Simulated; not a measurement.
Run report: TaNi3, single-point calculation

The run: single-point calculation of TaNi3 (I4/mmm, 4 atoms in the cell). Method and program: DFT, PBE, PAW with the program's default frozen-core files, scalar-relativistic, no spin polarisation.

The structure derives from an entry of the Crystallography Open Database. It belongs to a series of runs on one base structure; here: no spin polarisation, PAW files. Figures and captions count atoms from 1; the log counts them from 0 in places.

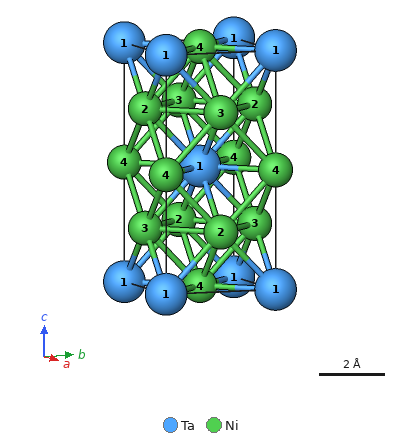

Fig. 1: The structure as given in the input (ball-and-stick view of the cell 2 times as large as that of the calculation, set on its symmetry axes, seen slightly off an axis; atoms are numbered from 1 in the order of the input). An atom can appear more than once, as a periodic image. Near neighbours in the periodic cell (some may lie outside the picture): Ta has 12 Ni at 2.56 to 2.60 Å; Ni has 8 Ni at 2.56 to 2.60 Å and 4 Ta at 2.56 to 2.60 Å.

### Input
```yaml
crystal:
  lattice:
    - [-1.8135, 1.8135, 3.7275]
    - [1.8135, -1.8135, 3.7275]
    - [1.8135, 1.8135, -3.7275]
  atoms:
    - { symbol: Ta, position: [0.0, 0.0, 0.0] }
    - { symbol: Ni, position: [0.75, 0.25, 0.5] }
    - { symbol: Ni, position: [0.25, 0.75, 0.5] }
    - { symbol: Ni, position: [0.5, 0.5, 0.0] }
kpoints:
  mp_grid: { grid: [11, 11, 11] }
scf:
  occupations: { method: fermi_dirac, width: 0.05 }
  lower_state_search: "off"
hamiltonian:
  xc: pbe
  pseudopotentials: { kind: paw }
output:
  forces: true
  stress: true
  eigenvalues: true
  populations: true
  dos: { projected: true, de: 0.1, e_range: [-8, 5] }
```

Launched with:
```bash
dft run input.yaml --threads 2 --pin off --max-ram 6144MiB --backend cpu --events-out ev --progress --plain --runs-dir out
```

### Output
```
Engine: dft, x86_64-unknown-linux-gnu
Pseudopotentials: kind: paw
Pseudopotential: Ta, paw, valence charge 13, recommended cutoff 420 eV (normal), Ta.paw
Pseudopotential: Ni, paw, valence charge 18, recommended cutoff 420 eV (normal), Ni.paw
Functional definition: PBE
  parameter kappa = 0.804
  parameter beta = 0.06672455060314922
  exchange = pbe_x(kappa = kappa, mu = beta*pi^2/3)
  correlation = pbe_c(beta = beta)
Crystal: 4 atoms, lattice volume = 49.036 Å³
Basis set: ecut = 420 eV, 977 PW (Γ), exchange–correlation on 64×64×64 points (8 copies of the dense FFT grid, shifted against one another)
Bands: 41, of which v1, the nominal top of the filled ones, is band 34 counted from 1 (33 counted from 0)
Symmetry: 16 space group operations
Space group: I4/mmm (ITA 139), of the structure as read, at distance tolerance 3.7e-5 Å
k-points: 126 of 1331
Non-local potential: Ta, projectors of the file, l = 0: 3, l = 1: 2, l = 2: 2, l = 3: 1
Non-local potential: Ni, projectors of the file, l = 0: 3, l = 1: 2, l = 2: 3, l = 3: 1
PAW form: soft (Blöchl's): semilocal exchange-correlation on the pseudo side does not see the compensation charge
PAW one-centre angular grid: Ta, 590 points (default); XC on 64 Gauss nodes
PAW one-centre angular grid: Ni, 590 points (default); XC on 64 Gauss nodes
Initial density: superposition of atomic densities (neutral atoms: chi_scale 0, normalization atom), corrected by the library's trained network
Initial wavefunctions: pseudopotential atomic-orbital guess
Functional: x = pbe(κ = 0.804, μ = 0.2195149727645171), c = pbe(β = 0.06672455060314922)
SCF iter   1: F=—  HF=-27452.889703 eV  |F-HF|=—  |Δ(HF+E_count)|=         —  Δρ=7.68e-3  dr2=2.41e-2  ethr=1.77e-3  ⟨swp⟩=5.6  Hψ=16625  notcnv=0
preconditioner: auto → Kerker (q_TF=auto, 2.874 Å⁻¹)  [metal: Δε(μ)=0.019 eV  Ē_g=6.264 eV  σ=0.050 eV  W_gap=0.10  n_scr=14 (ndim 8)  ℏωp=31.4 eV  f_vac=0.000  D(μ)=1.49/eV (n_scr^D=10)]
SCF iter   2: F=—  HF=-27452.890586 eV  |F-HF|=—  |Δ(HF+E_count)|=   8.83e-4  Δρ=2.76e-3  dr2=4.22e-3  ethr=3.60e-5  ⟨swp⟩=2.1  Hψ=10098  notcnv=0  defer=7
SCF iter   3: F=—  HF=-27452.890222 eV  |F-HF|=—  |Δ(HF+E_count)|=   3.65e-4  Δρ=1.13e-3  dr2=7.29e-4  ethr=6.29e-6  ⟨swp⟩=1.2  Hψ=5029  notcnv=0  defer=7
SCF iter   4: F=—  HF=-27452.890165 eV  |F-HF|=—  |Δ(HF+E_count)|=   5.71e-5  Δρ=1.59e-4  dr2=1.63e-5  ethr=1.09e-6  ⟨swp⟩=1.2  Hψ=5036  notcnv=0  defer=7
SCF iter   5: F=—  HF=-27452.890165 eV  |F-HF|=—  |Δ(HF+E_count)|=   3.32e-7  Δρ=3.39e-5  dr2=3.19e-7  ethr=2.44e-8  ⟨swp⟩=2.1  Hψ=7568  notcnv=0  defer=7
SCF iter   6: F=-27452.890165 eV  HF=-27452.890165 eV  |F-HF|=1.34e-8  |Δ(HF+E_count)|=   2.34e-7  Δρ=1.24e-5  dr2=6.82e-8  ethr=1.49e-10  ⟨swp⟩=8.5  Hψ=24772  notcnv=0
SCF 1 converged in 6 iterations: F = -27452.890165 eV  dr2 = 6.82e-8
  greatest PAW one-centre occupation: 1.000 electrons in one spin orbital (limit 2), on the Ni atom at site 3 (counted from 0), in its partial waves of l = 1
```

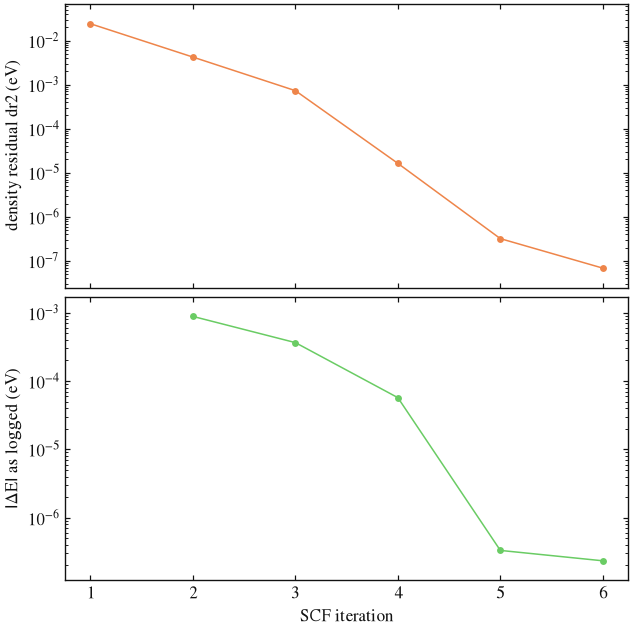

Fig. 2: Convergence of the self-consistent field: density residual dr2 and size of the energy change against the SCF iteration. The residual falls at every step.

```
SCF converged after 6 iterations
Free energy (F): -27452.890165 eV
Harris-Foulkes:  -27452.890165 eV  (|F-HF|=1.34e-8)
Internal energy: -27452.877752 eV  (E = F + TS)
E sigma→0 (E₀):  -27452.883959 eV
Entropy (-TS):   -0.012413 eV (-3.103 meV/atom)
Fermi energy:    19.352569 eV
--- Per-component energies (eV) ---
  E_band       = -904.397214
  E_kinetic    = 1216.924755
  E_local      = -11427.857979  (includes V_loc(G=0)·N_el)
  E_nonlocal   = 1917.601737
  E_hartree    = 4805.627700
  E_xc         = -474.983199
  E_vxc        = -534.945375  (∫ρ·V_xc dr)
  E_paw        = -13284.722283  (= ΣΔE_a)
  E_vpaw       = -1687.361537  (= ΣTr[D̂ρ^β])
  E_aug_tail   = 0.001725  (compensation charges beyond the density's cutoff)
  E_ewald      = -10205.470208
  E_smearing   = -0.012413  (= −TS)
  E_closure    = 0.000000  (closes the sum)
  Σ components = -27452.890165   (vs F -27452.890165, Δ=0.00e0)
--- Forces (eV/Å), atoms counted from 1 ---
  atom   1  Ta     0.00000000     0.00000000    -0.00000000
  atom   2  Ni    -0.00000000     0.00000000     0.00000000
  atom   3  Ni     0.00000000    -0.00000000     0.00000000
  atom   4  Ni     0.00000000     0.00000000     0.00000000
  max |Σ_I F_I| component: 1.39e-17 eV/Å
--- Stress (GPa, compression-positive) ---
        2.286106       0.000000       0.000000
        0.000000       2.286106       0.000000
        0.000000       0.000000       2.595700
  P = ⅓ Tr σ = 2.3893 GPa (23.893 kbar)
--- Band table (eV; the first three rows and the last of 126) ---
  k-point 0: bands = ["-83.9605", "-83.9414", "-83.9399", "-48.7496", "-44.4432", "-44.4432", "-44.4055", "-44.3807", "-44.3573", "-44.3573", "-44.2796", "-44.2796", "-44.1500", "-15.2571", "-15.2571", "-15.2565", "10.1894", "14.4648", "15.0305", "15.2522", "15.9673", "16.5912", "16.5912", "16.7099", "16.7099", "17.1498", "17.4361", "17.4361", "17.8964", "18.1406", "18.4563", "19.0531", "20.4785", "20.4998", "20.6726", "20.6726", "21.4163", "23.0897", "27.0217", "27.0217", "27.7784"]
  k-point 1: bands = ["-83.9598", "-83.9416", "-83.9405", "-48.7496", "-44.4451", "-44.4429", "-44.4042", "-44.3793", "-44.3584", "-44.3507", "-44.2863", "-44.2792", "-44.1502", "-15.2658", "-15.2623", "-15.2561", "10.4277", "14.6128", "15.1942", "15.3437", "16.0487", "16.3360", "16.5654", "16.6993", "16.7817", "17.2095", "17.3711", "17.4607", "17.9228", "18.1434", "18.4024", "18.9476", "19.6305", "20.3039", "20.5300", "20.6345", "22.3837", "22.6285", "26.9415", "27.0607", "27.5681"]
  k-point 2: bands = ["-83.9577", "-83.9421", "-83.9420", "-48.7494", "-44.4499", "-44.4424", "-44.4007", "-44.3761", "-44.3616", "-44.3332", "-44.3041", "-44.2782", "-44.1505", "-15.2868", "-15.2763", "-15.2551", "11.1121", "14.9972", "15.5785", "15.6577", "15.7377", "16.1891", "16.2871", "16.9235", "16.9881", "17.2735", "17.3387", "17.5613", "17.8184", "18.1155", "18.2614", "18.5278", "18.7990", "19.8931", "20.4574", "20.5416", "21.2932", "23.9554", "26.1298", "26.3679", "27.1789"]
  k-point 125: bands = ["-83.9546", "-83.9471", "-83.9403", "-48.7516", "-44.4495", "-44.4492", "-44.3926", "-44.3800", "-44.3482", "-44.3479", "-44.2836", "-44.2830", "-44.1589", "-15.2748", "-15.2630", "-15.2562", "12.7529", "13.5506", "14.0993", "15.0022", "15.3221", "15.3322", "16.0696", "16.3425", "17.3243", "17.6771", "17.9219", "18.1684", "18.3656", "18.4456", "18.5953", "18.6291", "18.9066", "20.6739", "21.5535", "21.5714", "22.2620", "22.2633", "22.2859", "23.4285", "30.0384"]
--- Löwdin populations: 4 sites ---
  site symbol       q [e]
     0     Ta     13.0343
     1     Ni     17.7155
     2     Ni     17.7155
     3     Ni     17.7759
  spilling = 0.011323 (of n_electrons = 67.000000)
```

### File populations.tsv
```
# site	symbol	l	j	q
# orbitals = lowdin
# n_electrons = 67.000000
# spilling = 0.011323
0	Ta	0_5S	-	1.967426
0	Ta	0_6S	-	1.013764
0	Ta	1_5P	-	5.990494
0	Ta	2_5D	-	4.062656
1	Ni	0_3S	-	1.992139
1	Ni	0_4S	-	0.862243
1	Ni	1_3P	-	5.995863
1	Ni	2_3D	-	8.865294
2	Ni	0_3S	-	1.992139
2	Ni	0_4S	-	0.862243
2	Ni	1_3P	-	5.995863
2	Ni	2_3D	-	8.865294
3	Ni	0_3S	-	1.991668
3	Ni	0_4S	-	0.907441
3	Ni	1_3P	-	5.994581
3	Ni	2_3D	-	8.882250
```

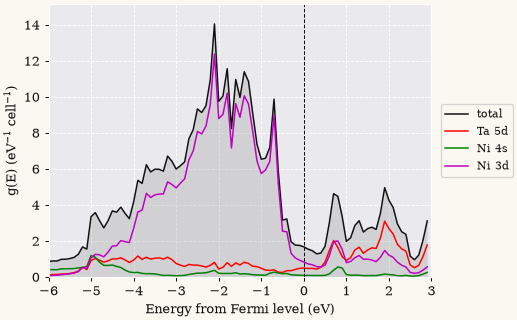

Fig. 3: Density of states (projected on Löwdin-orthogonalised atomic shells), with energies from the Fermi level. There are states at the Fermi level: a metal at this level of theory.

### Results in brief

```json
{"quantity": "outcome", "value": "converged"}
{"quantity": "space group (tolerance 0.01 Å)", "value": "I4/mmm (139)"}
{"quantity": "electrons treated", "value": "67"}
{"quantity": "free energy", "value": "−27452.8902 eV"}
{"quantity": "Fermi energy", "value": "19.353 eV"}
{"quantity": "pressure", "value": "2.39 GPa"}
{"quantity": "electronic character", "value": "metal"}
{"quantity": "largest force (length of the vector)", "value": "under 0.001 eV/Å"}
{"quantity": "hardware", "value": "2 threads of AMD EPYC (Zen 3), 32 GiB of memory available, shared host"}
{"quantity": "wall time", "value": "6.2 s (CPU time 12 s)"}
{"quantity": "peak memory", "value": "0.54 GiB"}
```

The run has no spin polarisation, so a magnetic state may lie lower. Spin–orbit coupling is left out, which matters for Ta.
